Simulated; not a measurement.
## Single-point calculation of SnAu (part 1 of 2)

The run: single-point calculation of SnAu (slab, 12 atoms in the cell). Method and program: DFT PBE, scalar-relativistic, plane waves, PAW, no spin polarisation.

The structure derives from an entry of the Crystallography Open Database. It belongs to a series of runs on one base structure; here: (1 0 0) slab cut from the bulk. Figures and captions count atoms from 1; the log counts them from 0 in places.

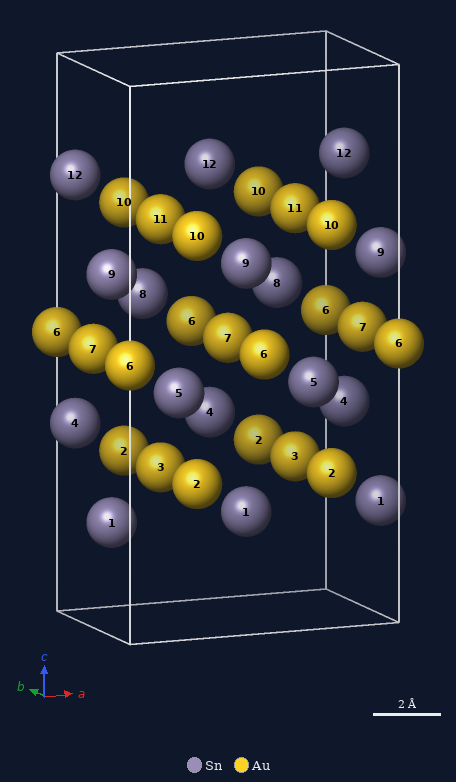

The structure as given in the input (spheres-only view of the 2 × 1 repeat of the cell, with the vacuum cut short, seen slightly off an axis; atoms are numbered from 1 in the order of the input). An atom can appear more than once, as a periodic image.

**The input**
```yaml
crystal:
  lattice:
    - [4.4142098727, 0.0, 0.0]
    - [0.0, 5.6698097634, 0.0]
    - [0.0, 0.0, 25.1941810332]
  atoms:
    - { symbol: Sn, position: [0.0, 0.25, 0.2976877871] }
    - { symbol: Au, position: [0.5, 0.0, 0.3482658403] }
    - { symbol: Au, position: [0.5, 0.5, 0.3482658403] }
    - { symbol: Sn, position: [0.0, 0.75, 0.3988438936] }
    - { symbol: Sn, position: [0.5, 0.25, 0.4494219468] }
    - { symbol: Au, position: [0.0, 0.0, 0.5] }
    - { symbol: Au, position: [0.0, 0.5, 0.5] }
    - { symbol: Sn, position: [0.5, 0.75, 0.5505780532] }
    - { symbol: Sn, position: [0.0, 0.25, 0.6011561064] }
    - { symbol: Au, position: [0.5, 0.0, 0.6517341597] }
    - { symbol: Au, position: [0.5, 0.5, 0.6517341597] }
    - { symbol: Sn, position: [0.0, 0.75, 0.7023122129] }
basis:
  ecutwfc: 420
kpoints:
  mp_grid: { grid: [8, 6, 1] }
hamiltonian:
  xc: pbe
scf:
  occupations: { method: gaussian, width: 0.1 }
output:
  forces: true
  eigenvalues: true
  write_density: true
  write_potential: true
  elf: true
  volumetric_format: npy
efield:
  axis: 3
  dipole_correction: true
  ramp_width: 0.04
```

Command:
```bash
dft run input.yaml --threads 4 --pin off --max-ram 9216MiB --backend cpu --events-out ev --progress --plain --runs-dir out
```

**What the program printed**
```
Engine: dft, aarch64-unknown-linux-gnu
Pseudopotentials: kind: paw
Pseudopotential: Sn, paw, valence charge 14, recommended cutoff 420 eV (normal), Sn.paw
Pseudopotential: Au, paw, valence charge 19, recommended cutoff 420 eV (normal), Au.paw
Functional definition: PBE
  parameter kappa = 0.804
  parameter beta = 0.06672455060314922
  exchange = pbe_x(kappa = kappa, mu = beta*pi^2/3)
  correlation = pbe_c(beta = beta)
Crystal: 12 atoms, lattice volume = 630.553 Å³
Basis set: ecut = 420 eV, 12301 PW (Γ), exchange–correlation on 60×80×360 points (8 copies of the dense FFT grid, shifted against one another)
Bands: 119, of which v1, the nominal top of the filled ones, is band 99 counted from 1 (98 counted from 0)
Symmetry: 4 space group operations
k-points: 20 of 48
Non-local potential: Sn, projectors of the file, l = 0: 2, l = 1: 2, l = 2: 2, l = 3: 2
Non-local potential: Au, projectors of the file, l = 0: 3, l = 1: 2, l = 2: 2, l = 3: 1
PAW form: soft (Blöchl's): semilocal exchange-correlation on the pseudo side does not see the compensation charge
PAW one-centre angular grid: Sn, 590 points (default); XC on 64 Gauss nodes
PAW one-centre angular grid: Au, 590 points (default); XC on 64 Gauss nodes
Initial density: superposition of atomic densities (neutral atoms: chi_scale 0, normalization atom), corrected by the library's trained network
Initial wavefunctions: pseudopotential atomic-orbital guess
Functional: x = pbe(κ = 0.804, μ = 0.2195149727645171), c = pbe(β = 0.06672455060314922)
SCF iter   1: F=—  HF=-115041.603564 eV  |F-HF|=—  |Δ(HF+E_count)|=         —  Δρ=1.48e-3  dr2=1.10e-1  ethr=1.77e-3  p=0.000 e·Å  D=1.10e-14 V/Å  ΔV_dip=-0.00 eV  dr2_dipole=2.51e-6  V_vac-E_F(+/−)=4.19/4.19 eV  ⟨swp⟩=7.8  Hψ=9927  notcnv=0  defer=61
efield: sawtooth ramp at fractional position 0.9800 (placed from the atoms, in the widest stretch of the axis that holds none; the zero of the levels goes with the place), width 0.0400; the density the first Hamiltonian is built on has a dipole p = 0.000 e·Å; the dipole correction subtracts the counter field D = 1.10e-14 V/Å, which shifts the + side's vacuum level by -0.00 eV against the − side's; the planar-averaged density in the ramp window peaks in size at 6.9e-6 e/Å³
preconditioner: auto → LDOS  [metal: Δε(μ)=0.019 eV  Ē_g=14.525 eV  σ=0.100 eV  W_gap=0.11  n_scr=124 (ndim 8)  ℏωp=18.1 eV  f_vac=0.508  D(μ)=8.31/eV (n_scr^D=40)  β→1.0]
SCF iter   2: F=—  HF=-115041.599027 eV  |F-HF|=—  |Δ(HF+E_count)|=   4.54e-3  Δρ=5.47e-4  dr2=7.51e-3  ethr=5.56e-5  p=0.000 e·Å  D=1.62e-5 V/Å  ΔV_dip=-0.00 eV  dr2_dipole=1.74e-6  V_vac-E_F(+/−)=4.18/4.18 eV  ⟨swp⟩=2.0  Hψ=3496  notcnv=0  defer=137
SCF iter   3: F=—  HF=-115041.599016 eV  |F-HF|=—  |Δ(HF+E_count)|=   1.09e-5  Δρ=5.31e-4  dr2=4.15e-3  ethr=3.80e-6  p=0.000 e·Å  D=5.66e-7 V/Å  ΔV_dip=-0.00 eV  dr2_dipole=6.38e-11  V_vac-E_F(+/−)=4.17/4.17 eV  ⟨swp⟩=2.4  Hψ=3679  notcnv=0  defer=137
SCF iter   4: F=—  HF=-115041.598043 eV  |F-HF|=—  |Δ(HF+E_count)|=   9.73e-4  Δρ=7.88e-5  dr2=5.34e-5  ethr=2.09e-6  p=0.000 e·Å  D=1.19e-6 V/Å  ΔV_dip=-0.00 eV  dr2_dipole=9.37e-9  V_vac-E_F(+/−)=4.17/4.17 eV  ⟨swp⟩=2.0  Hψ=3637  notcnv=0  defer=137
SCF iter   5: F=—  HF=-115041.597787 eV  |F-HF|=—  |Δ(HF+E_count)|=   2.56e-4  Δρ=2.55e-5  dr2=7.11e-6  ethr=2.70e-8  p=0.000 e·Å  D=4.55e-7 V/Å  ΔV_dip=-0.00 eV  dr2_dipole=9.01e-10  V_vac-E_F(+/−)=4.17/4.17 eV  ⟨swp⟩=3.0  Hψ=4362  notcnv=0  defer=137
SCF iter   6: F=—  HF=-115041.597787 eV  |F-HF|=—  |Δ(HF+E_count)|=   5.00e-7  Δρ=9.20e-6  dr2=1.64e-6  ethr=3.59e-9  p=0.000 e·Å  D=1.57e-7 V/Å  ΔV_dip=-0.00 eV  dr2_dipole=3.90e-11  V_vac-E_F(+/−)=4.17/4.17 eV  ⟨swp⟩=2.0  Hψ=3159  notcnv=0  defer=137
SCF iter   7: F=-115041.597787 eV  HF=-115041.597787 eV  |F-HF|=2.70e-8  |Δ(HF+E_count)|=   1.65e-7  Δρ=2.62e-6  dr2=7.75e-8  ethr=5.05e-11  p=-0.000 e·Å  D=-1.06e-8 V/Å  ΔV_dip=0.00 eV  dr2_dipole=2.42e-11  V_vac-E_F(+/−)=4.17/4.17 eV  ⟨swp⟩=21.0  Hψ=23618  notcnv=0
SCF 1 converged in 7 iterations: F = -115041.597787 eV  dr2 = 7.75e-8
  greatest PAW one-centre occupation: 1.000 electrons in one spin orbital (limit 2), on the Au atom at site 6 (counted from 0), in its partial waves of l = 0
```

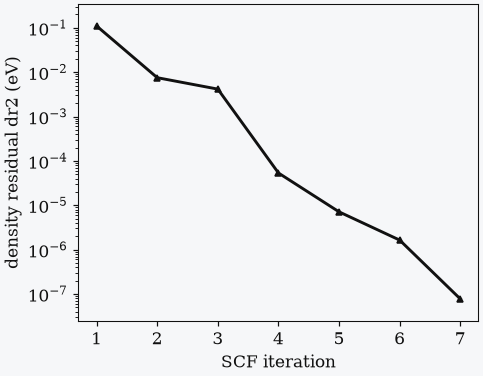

Convergence of the self-consistent field: density residual dr2 against the SCF iteration. The residual falls at every step.

```
WARN: The output density's exchange-correlation potential varies sharply where the density is thin. Do not read a vacuum level from v_tot or v_xc, or from such a field of the output density. On a cell that repeats whose density bears no net charge and no dipole along the vacuum's axis use v_es (v_loc + v_h of the components); under efield.dipole_correction with no amplitude use v_es + v_field, which holds any external_charges[].barrier, or the levels of the report's work_function block, which leave it out; under a non-zero efield.amplitude the vacuum is tilted and has no level; on a cell that repeats and bears such a dipole with no correction it is tilted too, and efield.dipole_correction with no amplitude gives each side of its ramp a level where efield: is served; in a cell that repeats whose density bears a net charge (total_charge, or a fill off its count) it is curved and has none; of a slab under crystal.periodic whose density bears no net charge use v_es, which has a level on each side, short of where the two are joined; of another it falls or rises all the way out and has none; of a slab beside external_charges read slab_vacuum_level instead, which it has where they leave it neutral. The grid or the basis barely resolves most such structure, and the values can differ between equally converged runs; as a rule a tighter scf.convergence.dr2_threshold does not remove it. Where the density itself ripples (under the LDA too) a higher basis.ecutwfc lessens it. The files hold the spikes' plane waves up to the density's cutoff. Files: v_tot_of_output_density and the like, and their columns of v_z.tsv (output.write_potential); v_xc_of_output_density and the like, and their columns of v_comp_z.tsv (output.write_potential_components). Measured: with its Gaussian average of σ = 0.25 Å subtracted twice, the exchange-correlation potential is over 0.1 eV at 46 of the grid points where the equally averaged density (valence and model cores) is under 1e-3 e/Å³, and 0.179 eV at the most among them, at an averaged density of 8.9e-4 e/Å³. The input density's (outcome.potential() and, of a run that writes arrays, v_tot and v_xc) is over 0.1 eV, so measured, at 94 points of its own thin density, 0.179 eV at the most. See output.write_potential in the manual, Limitations
SCF converged after 7 iterations
Free energy (F): -115041.597787 eV
Harris-Foulkes:  -115041.597787 eV  (|F-HF|=2.70e-8)
Internal energy: -115041.554950 eV  (E = F + TS)
E sigma→0 (E₀):  -115041.576369 eV
Entropy (-TS):   -0.042837 eV (-3.570 meV/atom)
Fermi energy:    3.714643 eV
Dipole field:    D = 0.000004 V/Å  (p = 0.000013 e·Å, saw-weighted, corrected)
Work function:   Φ+ = 4.1743 eV   Φ− = 4.1744 eV
Levels:          The Fermi level and band energies are counted from a zero that moves with the ramp; work functions are not
--- Per-component energies (eV) ---
  E_band       = -4279.681308
  E_kinetic    = 4736.620863
  E_local      = -201915.925057  (includes V_loc(G=0)·N_el)
  E_nonlocal   = 240.569416
  E_hartree    = 99587.800405
  E_xc         = -3660.184482
  E_vxc        = -2222.539560  (∫ρ·V_xc dr)
  E_paw        = -83052.337581  (= ΣΔE_a)
  E_vpaw       = -4294.062301  (= ΣTr[D̂ρ^β])
  E_aug_tail   = 0.008610  (compensation charges beyond the density's cutoff)
  E_efield     = 0.000000  (sawtooth field / dipole correction)
  E_vefield    = 0.000000  (∫n·V_field dr)
  E_ewald      = 69021.892875
  E_smearing   = -0.042837  (= −TS)
  E_closure    = 0.000000  (closes the sum)
  Σ components = -115041.597787   (vs F -115041.597787, Δ=0.00e0)
--- Forces (eV/Å), atoms counted from 1 ---
  atom   1  Sn     0.00000000     0.00000000     0.45551833
  atom   2  Au     0.00000000    -0.09002787    -0.02221287
  atom   3  Au     0.00000000     0.09002787    -0.02221287
  atom   4  Sn     0.00000000    -0.00000000    -0.43444970
  atom   5  Sn     0.00000000     0.00000000     0.08937006
  atom   6  Au     0.00000000     0.00000026    -0.00000010
  atom   7  Au     0.00000000    -0.00000026    -0.00000010
  atom   8  Sn     0.00000000    -0.00000000    -0.08937031
  atom   9  Sn     0.00000000     0.00000000     0.43444948
  atom  10  Au     0.00000000     0.09002785     0.02221277
  atom  11  Au     0.00000000    -0.09002785     0.02221277
  atom  12  Sn     0.00000000    -0.00000000    -0.45551793
  max |Σ_I F_I| component: 4.57e-7 eV/Å
--- Band table (eV; the first three rows and the last of 20) ---
  k-point 0: bands = ["-102.2470", "-102.2417", "-102.0154", "-102.0154", "-102.0101", "-102.0101", "-53.7530", "-53.6767", "-53.6753", "-53.6643", "-53.6629", "-53.6116", "-53.5468", "-53.5468", "-53.4696", "-53.4696", "-53.4571", "-53.4571", "-53.4295", "-53.4295", "-53.3882", "-53.3882", "-53.3522", "-53.3522", "-17.8007", "-17.8006", "-17.7935", "-17.7934", "-17.7871", "-17.7775", "-17.7741", "-17.7732", "-17.7730", "-17.7670", "-17.7664", "-17.7621", "-17.7620", "-17.7571", "-17.7571", "-17.7497", "-17.7479", "-17.7478", "-17.7426", "-17.7419", "-17.7005", "-17.6976", "-17.6938", "-17.6936", "-17.6935", "-17.6895", "-17.6895", "-17.6885", "-17.6802", "-17.6788", "-6.3528", "-5.6302", "-4.8584", "-3.6479", "-3.3880", "-2.7656", "-2.5781", "-2.2456", "-2.2090", "-2.0096", "-1.8453", "-1.8245", "-1.7224", "-1.6892", "-1.4232", "-1.2344", "-1.1524", "-1.1351", "-1.1312", "-1.1178", "-0.7691", "-0.6451", "-0.6079", "-0.6042", "-0.4149", "-0.3387", "-0.3342", "-0.3183", "-0.2949", "0.0727", "0.1468", "0.1836", "0.4067", "0.4073", "0.4446", "0.4586", "1.5436", "1.7515", "2.5708", "2.5789", "2.6598", "2.8460", "3.4717", "3.7907", "3.9185", "4.0817", "4.1900", "4.3523", "5.2174", "5.7285", "6.1225", "6.4649", "7.2315", "7.3221", "7.3672", "7.6050", "7.7546", "7.7842", "8.2044", "8.2226", "8.4484", "8.5334", "8.5693", "8.7269", "8.8384"]
```

Cost: a run of the PBE single point behind this (12 atoms in its input) took 57 s of wall time on 4 threads of Arm Neoverse V2, with a peak memory of 2.3 GiB. The host was shared with other jobs. The program was a development build.
